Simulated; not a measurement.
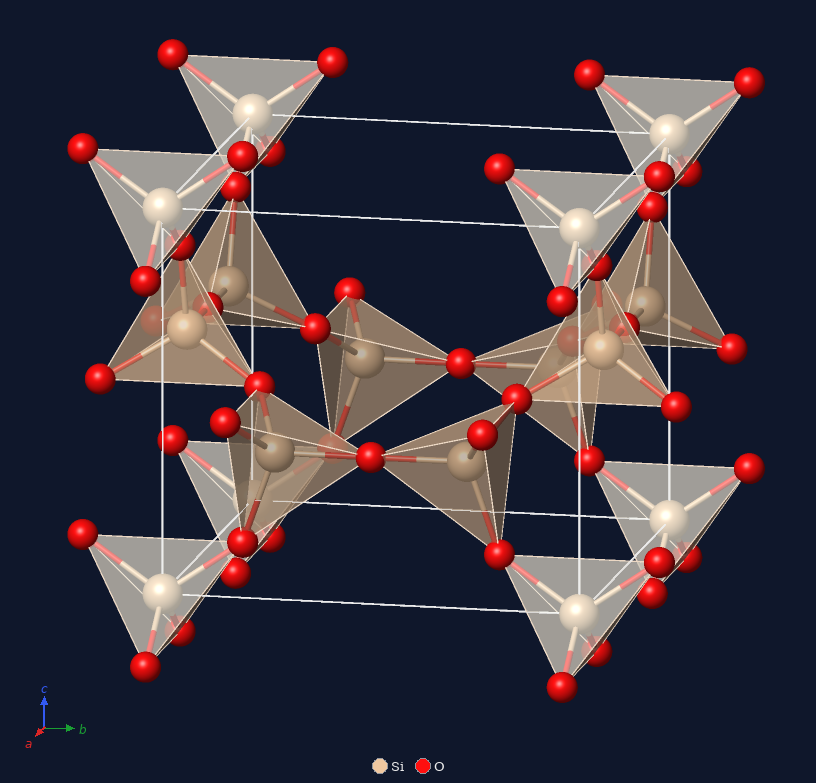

Polyhedral drawing of the structure, looking slightly off an axis. The parallelepiped is the conventional unit cell. A few atoms beyond the faces are included.

SiO2, space group P-4m2 (No. 115), a = 6.911 Å, b = 6.911 Å, c = 6.420 Å, α = 90.00°, β = 90.00°, γ = 90.00°. The structure was taken from a structure listed in the Materials Project. Earlier steps of the study, as a rule a relaxation of our own, may have changed the cell and positions, so they can lie some per cent off the listed ones. It was run through an electronic-structure code as a DFT input.

This one geometry was computed with an electronic-structure code (DFT, plane waves, PAW) at four levels of theory: PBE0, PBE, r2SCAN and HSE06. It was relaxed beforehand with r2SCAN.

Which level gives the highest pressure at this volume, and what does that say about its equilibrium volume?

Highest: PBE (3.0 GPa), which points to the largest equilibrium volume. Lowest, with the smallest volume: PBE0 (-0.2 GPa), r2SCAN (0.0 GPa) and HSE06 (-0.2 GPa). Levels within 0.5 GPa of each other can't be told apart.

How does the band gap change with the level of theory?

PBE: a gap of 5.62 eV, indirect; r2SCAN: a gap of 6.42 eV, indirect; HSE06: a gap of 7.33 eV, indirect; PBE0: a gap of 8.09 eV, indirect.

Collect the results in a table.

| level | cutoff (eV) | k-mesh of the run's cell | gap (eV) | pressure (GPa) |
| --- | --- | --- | --- | --- |
| PBE0 | 420 | 2×2×2 | 8.09 | -0.2 |
| PBE | 420 | 4×4×4 | 5.62 | 3.0 |
| r2SCAN | 500 | 4×4×4 | 6.42 | 0.0 |
| HSE06 | 420 | 2×2×2 | 7.33 | -0.2 |

Gaps are taken on the k-mesh, the band path or extra points of each run.

Wall times with 15 atoms in the input: PBE band structure, 4.9 s; r2SCAN single point, 5.7 s; PBE0 single point, 20 s; HSE06 single point, 20 s. They ran on one NVIDIA H100 GPU, with 2 threads of AMD EPYC 7R13 (Zen 3). Each time covers all that its run computed. The hosts were shared, so the times are rough. The program was a development build.
